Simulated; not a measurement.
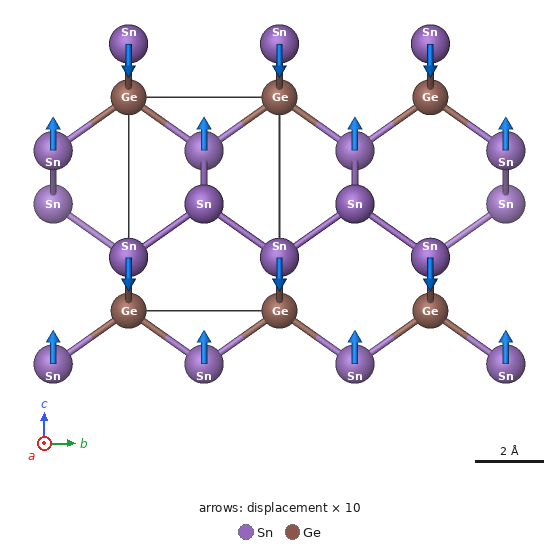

A relaxation of crystalline Sn3Ge (set up in P-4m2). The starting structure is drawn; blue arrows show the displacements (the part carried along by the change of the cell is left out), magnified 10 times.

Style: ball-and-stick. Shown: the cell of the calculation, repeated 1 × 2 × 1 with one cell outlined, along the a axis.

Case: 1 of 4 Sn sites taken by Ge, cell and atoms relaxed.

Method: DFT PBEsol, scalar-relativistic, plane waves, PAW. Set-up: plane-wave cutoff 420 eV; k-point mesh 10 × 10 × 8; occupations gaussian; smearing width 0.1 eV; no spin polarisation; cell and atoms relaxed; force threshold 0.015 eV/Å; at most 60 steps.

> Which element moves most?

Tin: up to 0.10 Å, against 0.00 Å for germanium.

> What happened in the run?

After 3 accepted moves (4 points after the start) the energy has fallen by 28.2 meV per atom. The largest force component goes from 1.1 to 0.0097 eV/Å. The pressure goes from 0.58 to −0.06 GPa. The SCF was repeated once at an unchanged geometry on a basis and grid sized afresh for the cell, which shifted the energy by less than 0.05 meV per atom at most. The largest moves relative to the cell, 0.10 Å, are those of Sn atoms. Ge stays in place. The drawn cell changes as follows: a = b 4.472 → 4.476 Å (+0.1 %), c 6.324 → 6.345 Å (+0.3 %); the volume changes by +0.5 %. Some distances before and after: Sn–Sn 2.739 → 2.803 Å, Ge–Sn 2.739 → 2.685 Å. Bond angles that change, for instance: Sn–Sn–Sn 109.5° → 105.9°, Ge–Sn–Ge 109.5° → 112.9°, Sn–Ge–Sn 109.5° → 112.9°. The space group stays P-4m2 (No. 115). The run took 5.2 min on 1 thread of Arm Neoverse V1, on a shared host, peak memory 0.6 GiB.
